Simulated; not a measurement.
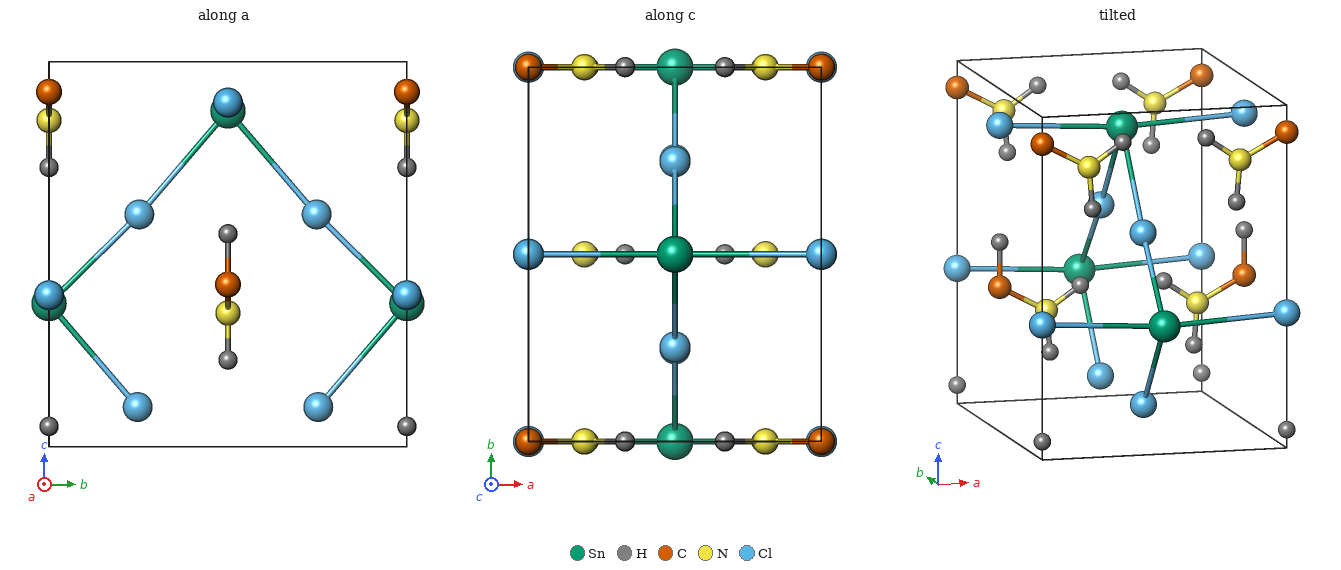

The image is a ball-and-stick drawing of a crystal, viewed along the a axis, along the c axis and slightly off an axis. The box is the conventional unit cell; atoms on or close to its faces, edges and corners are drawn wherever they repeat.

Unit-cell dimensions: a = 6.040 Å, b = 7.718 Å, c = 8.308 Å, α = 90.00°, β = 90.00°, γ = 90.00°.

> Formula?

SnH5CN2Cl3. The cell holds 2 Sn, 10 H, 2 C, 4 N, 6 Cl, counting shared atoms by their share.

> Which of the Bravais lattices applies?

Base-centred orthorhombic.

Provenance: a structure listed in the Materials Project. Earlier steps of the study may have refined or changed the cell and positions. A calculation with the program used it as input.

The PBE+D3(BJ) single point behind this (12 atoms in its input) took 6.4 s of wall time on 2 threads of Arm Neoverse V1, with a peak memory of 0.46 GiB. The host was shared, and the program was a development build.
